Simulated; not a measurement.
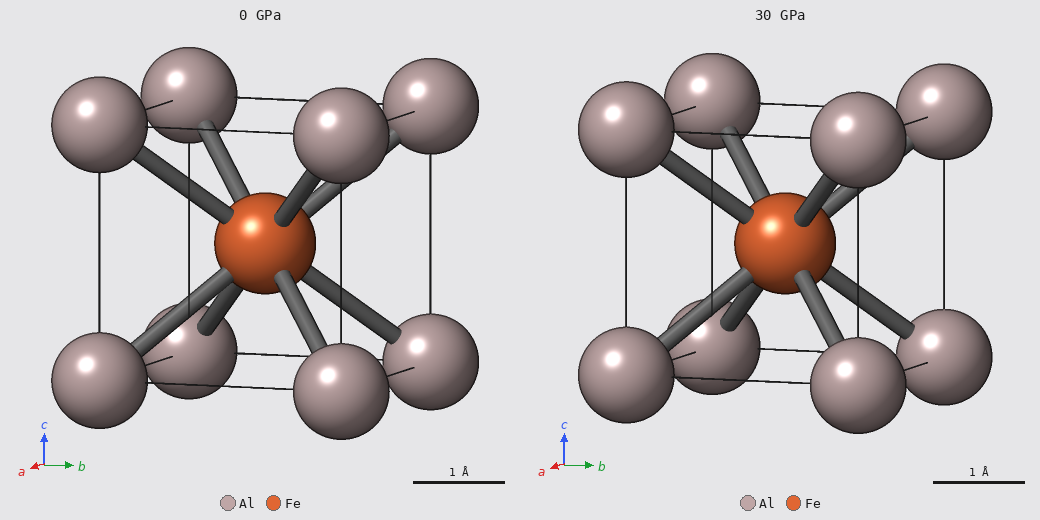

AlFe, caesium chloride (CsCl, B2) type, space group Pm-3m (No. 221), relaxed (cell and atoms) under a series of hydrostatic pressures; the conventional cell is drawn at the lowest and the highest, to one scale (sticks follow a distance rule). The start was a structure as deposited in the Crystallography Open Database.

Alike in all runs: unnamed code; functional PBEsol; potentials built-in PAW; cutoff 420 eV; k mesh 9 × 9 × 9 on the run's cell of 2 atoms; occupations fermi-dirac, width 0.05 eV; collinear spin, ferromagnetic start; no spin-orbit coupling.

| pressure (GPa) | volume (Å³/atom) | a (Å) | moment (μB/atom) |
| --- | --- | --- | --- |
| 0.0 | 11.507 | 2.844 | 0.30 |
| 2.0 | ? | ? | ? |
| 5.0 | 11.221 | 2.821 | 0.29 |
| 10.0 | 10.968 | 2.799 | 0.27 |
| 20.0 | 10.531 | 2.762 | 0.23 |
| 30.0 | 10.167 | 2.729 | 0.19 |

### Fit a third-order Birch-Murnaghan equation to the rows given and use it to fill in the volume that is left out.

The fit gives V0 = 11.50 Å³/atom, B0 = 189 GPa and B0′ = 4.0, which puts the volume at 2.0 GPa at 11.39 Å³/atom. The run gave volume 11.386 Å³/atom; a 2.834 Å; moment 0.30 μB/atom.

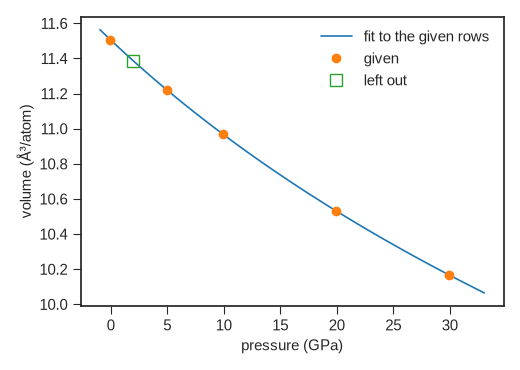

Volume against pressure, with the fit. The structure was kept in its own symmetry, so a change to another phase within this range wouldn't be seen.

Caveat: the plane-wave basis is chosen anew once the cell has moved, so the energies of steps on either side of that aren't comparable.

Run times: 6 timed runs behind this (PBEsol cell relaxation; inputs of 2 atoms) needed 6.8 to 8.8 s of wall time each (median 7.4 s), on 2 threads of Arm Neoverse V1. Launch command: `dft run input.yaml --threads 2 --pin off --max-ram 5632MiB --backend cpu --events-out ev --progress --plain --runs-dir out`. The hosts were shared with other jobs. The program was a development build.
